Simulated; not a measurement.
Band-structure calculation of NiO

System: NiO (R-3m, 2 atoms in the cell).
Method: DFT, PBE, all-electron LAPW, scalar-relativistic, spin-polarised.

The structure derives from an entry of the Crystallography Open Database. It belongs to a series of runs on one base structure; here: equal xy, yz and zx shear strains of +1 %. Figures and captions count atoms from 1; the log counts them from 0 in places.

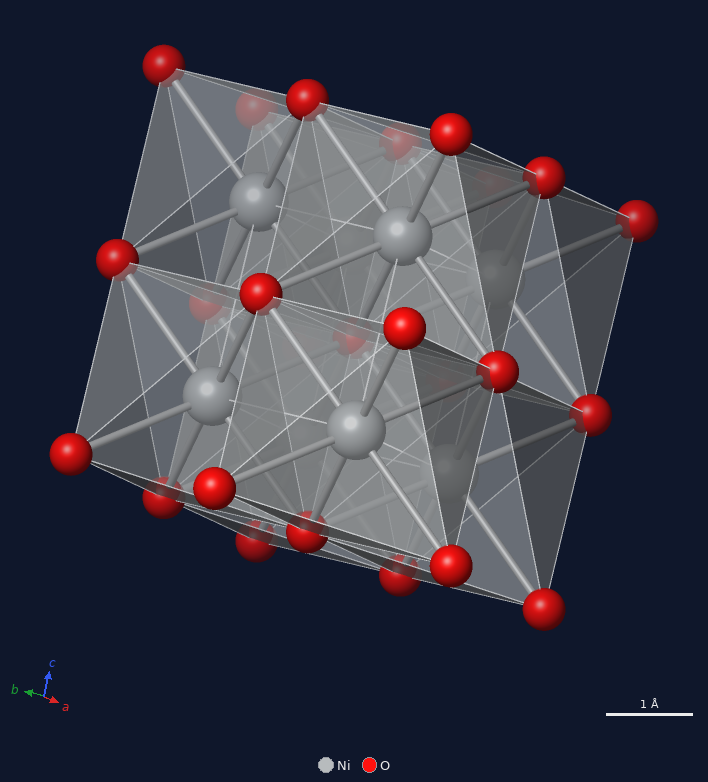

**Figure 1.** The structure as given in the input (polyhedral view of the reduced cell, seen at an oblique angle; polyhedra are completed across the faces of the cell).

**The input**
```yaml
crystal:
  lattice:
    - [0.0209131, 2.10176655, 2.10176655]
    - [2.10176655, 0.0209131, 2.10176655]
    - [2.10176655, 2.10176655, 0.0209131]
  atoms:
    - { symbol: Ni, position: [0.0, 0.0, 0.0], spin: 1.5 }
    - { symbol: O, position: [0.5, 0.5, 0.5] }
magnetization:
  spin_polarized: true
kpoints:
  mp_grid: { grid: [17, 17, 17] }
  band_path:
    path:
      - [0.0, 0.0, 0.0]
      - [0.5, 0.5, 0.5]
      - [0.247543133, 0.5, 0.752456867]
      - [-0.247543133, 0.247543133, 0.5]
      - [0.0, 0.0, 0.5]
      - [0.0, 0.0, 0.0]
      - [-0.3737715665, 0.0, 0.3737715665]
      - [0.0, 0.3737715665, 0.6262284335]
      - [0.0, 0.5, 0.5]
    npoints: 5
scf:
  occupations: { method: fermi_dirac, width: 0.03 }
hamiltonian:
  xc: pbe
  pseudopotentials: { kind: all_electron, lapw: { basis_error: 0.001 } }
output:
  forces: true
  stress: true
  eigenvalues: true
```

Hardware: 1 thread of Intel Xeon (Sapphire Rapids), 64 GiB of memory available, shared host.

Run as:
```bash
dft run input.yaml --threads 1 --pin off --max-ram 3072MiB --backend cpu --events-out ev --progress --plain --runs-dir out
```

**Log**
```
LAPW: plane waves up to 9.939 Å⁻¹, error target 1.0e-3 eV per atom; small_component_spin mean_spin; O in spheres of 0.946 Å, 8 of its electrons in bands, Dirac shells []; Ni in spheres of 1.146 Å, 18 of its electrons in bands, Dirac shells [] (how accurate: hamiltonian.pseudopotentials.lapw.basis_error, Limitations)
Engine: dft, x86_64-unknown-linux-gnu
Pseudopotentials: kind: all_electron
Pseudopotential: Ni, LAPW, valence charge 18, lapw/all_electron/scalar/gaussian/Ni, Koelling and Harmon's equation, gaussian nucleus
Pseudopotential: O, LAPW, valence charge 8, lapw/all_electron/scalar/gaussian/O, Koelling and Harmon's equation, gaussian nucleus
Functional definition: PBE
  parameter kappa = 0.804
  parameter beta = 0.06672455060314922
  exchange = pbe_x(kappa = kappa, mu = beta*pi^2/3)
  correlation = pbe_c(beta = beta)
Crystal: 2 atoms, lattice volume = 18.292 Å³
Basis set: ecut = 376.3374463592915 eV, 313 PW (Γ), exchange–correlation at level 2
Bands: 18, of which v1, the nominal top of the filled ones, is band 13 counted from 1 (12 counted from 0)
Symmetry: 12 space group operations
Space group: R-3m (ITA 166), of the structure as read, at distance tolerance 2.6e-5 Å
Magnetic group: BNS 166.97 (UNI 1327), of the structure as read, at distance tolerance 2.6e-5 Å
k-points: 489 of 4913
Non-local potential: Ni, projectors of the file, none
Non-local potential: O, projectors of the file, none
Initial density: superposition of atomic densities (chi_scale 0.1, normalization cell, long waves kept (reshape's long-wave potential 0.00 eV rms))
Starting moments: Σ|m| = 1.5 μB on 1 of 2 sites
Initial wavefunctions: plane waves of lowest kinetic energy (no species holds an atomic orbital)
Functional: x = pbe(κ = 0.804, μ = 0.2195149727645171), c = pbe(β = 0.06672455060314922)
iter 1 solved again at ethr=5.18e-3 eV; its pass at ethr=1.00e-1 eV (dr2=1.35e0 eV) is discarded
SCF iter   1: F=—  HF=-43430.066650 eV  |F-HF|=—  |Δ(HF+E_count)|=         —  Δρ=5.28e-2 (↑5.28e-2 ↓3.84e-2)  dr2=1.35e0  dr2_m=5.77e-2  M=1.950 μB ∫|m|=1.951 μB  β_m=0.30  ethr=5.18e-3  ⟨swp⟩=2.0  Hψ=115518  notcnv=0
Mixer restart at iter 1: flushing history
preconditioner: auto → none  [metal: Δε(μ)=0.003 eV  Ē_g=14.818 eV  σ=0.030 eV  W_gap=0.02  n_scr=8 (ndim 8)  ℏωp=34.7 eV  f_vac=0.000  D(μ)=4.19/eV (n_scr^D=64)  sad-step TF]
SCF iter   2: F=—  HF=-43429.546153 eV  |F-HF|=—  |Δ(HF+E_count)|=   5.20e-1  Δρ=2.54e-2 (↑2.54e-2 ↓1.31e-2)  dr2=2.12e-1  dr2_m=2.19e-2  M=1.523 μB ∫|m|=1.524 μB  β_m=0.33  ethr=5.18e-3  ⟨swp⟩=2.0  Hψ=52780  notcnv=0
SCF iter   3: F=—  HF=-43429.891838 eV  |F-HF|=—  |Δ(HF+E_count)|=         —  Δρ=2.00e-2 (↑2.00e-2 ↓1.37e-2)  dr2=1.41e-1  dr2_m=1.97e-2  M=1.859 μB ∫|m|=1.860 μB  β_m=1.00  ethr=8.16e-4  ⟨swp⟩=2.0  Hψ=52813  notcnv=0
Mixer restart at iter 3: flushing history
SCF iter   4: F=—  HF=-43429.788147 eV  |F-HF|=—  |Δ(HF+E_count)|=         —  Δρ=2.12e-2 (↑8.42e-3 ↓2.12e-2)  dr2=1.42e-1  dr2_m=1.29e-2  M=1.708 μB ∫|m|=1.713 μB  β_m=0.33  ethr=1.92e-4  ⟨swp⟩=3.0  Hψ=60504  notcnv=0
Mixer restart at iter 4: flushing history
iter 5 solved again at ethr=2.07e-6 eV; its pass at ethr=1.92e-4 eV (dr2=5.38e-4 eV) is discarded
SCF iter   5: F=—  HF=-43429.769672 eV  |F-HF|=—  |Δ(HF+E_count)|=   1.85e-2  Δρ=2.95e-3 (↑1.81e-3 ↓2.95e-3)  dr2=5.36e-4  dr2_m=8.57e-4  M=1.793 μB ∫|m|=1.798 μB  β_m=0.32  ethr=2.07e-6  ⟨swp⟩=2.1  Hψ=89743  notcnv=0
SCF iter   6: F=—  HF=-43429.774850 eV  |F-HF|=—  |Δ(HF+E_count)|=         —  Δρ=3.61e-3 (↑1.09e-3 ↓3.61e-3)  dr2=1.50e-3  dr2_m=8.79e-4  M=1.779 μB ∫|m|=1.784 μB  β_m=0.45  ethr=2.06e-6  ⟨swp⟩=3.0  Hψ=53999  notcnv=0
the basis was enlarged: its passes take 1.7 MiB over the memory plan, 2 of 2 planned eigensolver slots
SCF iter   7: F=—  HF=-43429.776332 eV  |F-HF|=—  |Δ(HF+E_count)|=   1.48e-3  Δρ=9.26e-4 (↑6.04e-4 ↓9.26e-4)  dr2=2.89e-5  dr2_m=9.65e-5  M=1.788 μB ∫|m|=1.794 μB  β_m=0.53  ethr=2.06e-6  ⟨swp⟩=2.5  Hψ=49641  notcnv=0
SCF iter   8: F=—  HF=-43429.776463 eV  |F-HF|=—  |Δ(HF+E_count)|=   1.31e-4  Δρ=2.10e-4 (↑2.10e-4 ↓1.84e-4)  dr2=9.85e-7  dr2_m=6.29e-6  M=1.790 μB ∫|m|=1.796 μB  β_m=0.75  ethr=1.11e-7  ⟨swp⟩=2.5  Hψ=50187  notcnv=0
SCF iter   9: F=—  HF=-43429.776463 eV  |F-HF|=—  |Δ(HF+E_count)|=   3.96e-7  Δρ=4.48e-5 (↑4.17e-5 ↓4.48e-5)  dr2=1.38e-7  dr2_m=2.82e-7  M=1.790 μB ∫|m|=1.796 μB  β_m=0.72  ethr=3.79e-9  ⟨swp⟩=3.0  Hψ=53175  notcnv=0
SCF iter  10: F=—  HF=-43429.776463 eV  |F-HF|=—  |Δ(HF+E_count)|=   3.05e-7  Δρ=4.49e-6 (↑2.85e-6 ↓4.49e-6)  dr2=6.86e-9  dr2_m=8.65e-10  M=1.790 μB ∫|m|=1.796 μB  β_m=0.86  ethr=5.29e-10  ⟨swp⟩=2.5  Hψ=49195  notcnv=0
SCF iter  11: F=-43429.776464 eV  HF=-43429.776464 eV  |F-HF|=7.48e-9  |Δ(HF+E_count)|=   7.72e-8  Δρ=3.20e-6 (↑1.93e-6 ↓3.20e-6)  dr2=1.78e-9  dr2_m=7.82e-10  M=1.790 μB ∫|m|=1.796 μB  ethr=2.64e-11  ⟨swp⟩=2.4  Hψ=48532  notcnv=0
SCF 1 converged in 11 iterations: F = -43429.776464 eV  dr2 = 1.78e-9
```

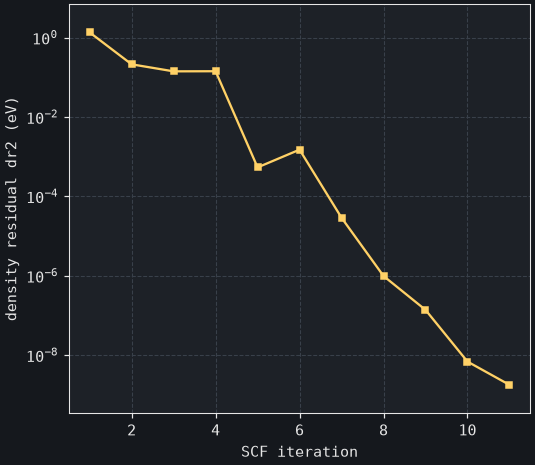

**Figure 2.** Convergence of the self-consistent field: density residual dr2 against the SCF iteration. The residual comes down, with one marked jump up, by a factor of about 3, at step 6.

```
NSCF: frozen V_eff on 41 k-points
SCF converged after 11 iterations
Magnetization: 1.7898 μB (13.8949 up, 12.1051 down)
Absolute magnetization: 1.7961 μB (∫|ρ↑−ρ↓|)
Spin contamination: 0.0065 ħ² per cell (⟨S²⟩ above its minimum at these occupations)
Per-site moments (μB) at R_I (Å): [(1.487314551202891, 1.1456560692395859), (0.2887924646191684, 0.9457061816931697)]
Free energy (F): -43429.776464 eV
Harris-Foulkes:  -43429.776464 eV  (|F-HF|=7.48e-9)
Internal energy: -43429.773083 eV  (E = F + TS)
E sigma→0 (E₀):  -43429.774773 eV
Entropy (-TS):   -0.003380 eV (-1.690 meV/atom)
Fermi energy:    14.490615 eV
--- Per-component energies (eV) ---
  E_band       = -1310.452604
  E_kinetic    = 44090.530719
  E_xc         = -1963.884577
  E_electrostatic = -85556.419225  (all electrons and nuclei)
  E_smearing   = -0.003380  (= −TS)
  E_closure    = 0.000000  (closes the sum)
  E_atoms      = -43416.659407  (free atoms, spherical and without spin; not in F)
  Σ components = -43429.776464   (vs F -43429.776464, Δ=0.00e0)
  Basis errors (estimates in eV, not in F): energy 3.7e-4 per atom: plane waves 3.3e-4 (1.8e-4 summed), levels above the bands 3.7e-239, relativity 4.9e-8, radial functions 3.9e-5, core shells 2.9e-9; eigenvalues (radial functions only) 9.2e-7; not estimated: angular momenta, meshes, grids; target (lapw.basis_error) 1.0e-3; muffin-tin radii O 0.946 Å, Ni 1.146 Å
--- Forces (eV/Å), atoms counted from 1 ---
  atom   1  Ni     0.00000000     0.00000000    -0.00000000
  atom   2  O      0.00000000     0.00000000     0.00000000
  max |Σ_I F_I| component: 5.26e-31 eV/Å
--- Stress (GPa, compression-positive) ---
        4.697512      -0.572313      -0.572313
       -0.572313       4.697512      -0.572313
       -0.572313      -0.572313       4.697512
  P = ⅓ Tr σ = 4.6975 GPa (46.975 kbar)
--- Band table (eV; the first three rows and the last of 978) ---
  k-point 0 ↑: bands = ["-492.2328", "-89.9734", "-50.3603", "-50.3421", "-50.3421", "-5.8847", "11.2664", "11.2664", "11.3952", "11.5008", "11.5008", "11.7722", "11.8292", "11.8292", "15.9155", "32.1950", "32.9607", "33.3769"]
  k-point 1 ↑: bands = ["-492.2328", "-89.9733", "-50.3605", "-50.3430", "-50.3423", "-5.8448", "10.7904", "10.8447", "11.0579", "11.7064", "11.7380", "11.9874", "12.0101", "12.0502", "16.1803", "31.1984", "32.8988", "33.2548"]
  k-point 2 ↑: bands = ["-492.2328", "-89.9731", "-50.3611", "-50.3457", "-50.3427", "-5.7287", "10.2612", "10.2961", "10.3381", "11.8051", "11.8370", "12.1710", "12.5209", "12.5637", "16.8334", "29.7014", "32.4698", "32.7772"]
  k-point 488 ↓: bands = ["-491.9854", "-88.1043", "-48.5607", "-48.5311", "-48.5304", "-4.0504", "6.6309", "9.7092", "9.7624", "13.4902", "13.4923", "13.8356", "16.5567", "16.6998", "20.5156", "24.6523", "28.5462", "28.9744"]
```

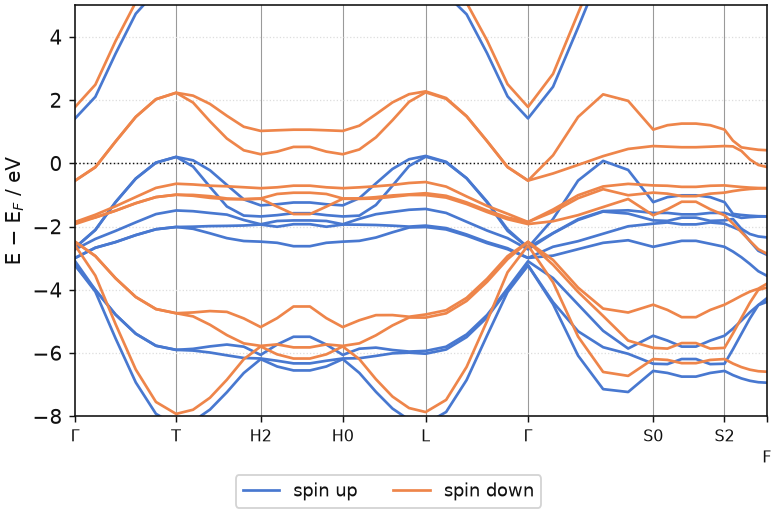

**Figure 3.** Band structure along Γ–T–H2–H0–L–Γ–S0–S2–F, with energies from the Fermi level. Bands cross the Fermi level: a metal at this level of theory.

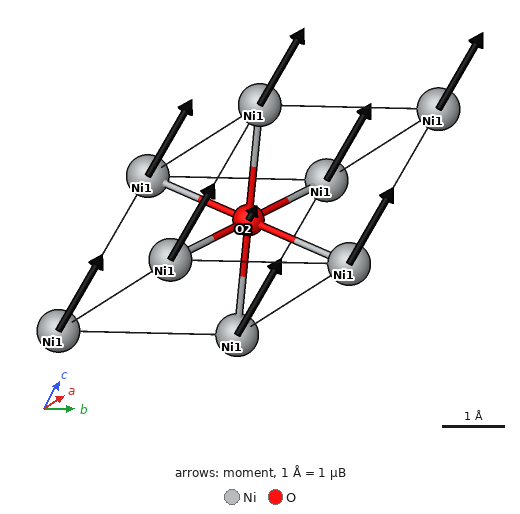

**Figure 4.** Magnetic moments of the sites as black arrows (ball-and-stick view of the reduced cell, seen at an oblique angle; atoms are numbered from 1 in the order of the input); small moments hardly show. The run is collinear, so the axis drawn is arbitrary. Site moments: Ni1 (1.49 μB); O2 (0.29 μB). They are counted near the atoms and needn't add up to the moment of the cell.

**Summary**

- outcome: converged
- space group (tolerance 0.01 Å): R-3m (166)
- electrons in bands: 26
- free energy: −43429.7765 eV
- Fermi energy: 14.491 eV
- net moment of the cell: 1.79 μB
- integrated absolute moment: 1.80 μB
- pressure: 4.70 GPa
- electronic character: metal
- largest force (length of the vector): under 0.001 eV/Å
- wall time: 2.3 min
- peak memory: 1.4 GiB
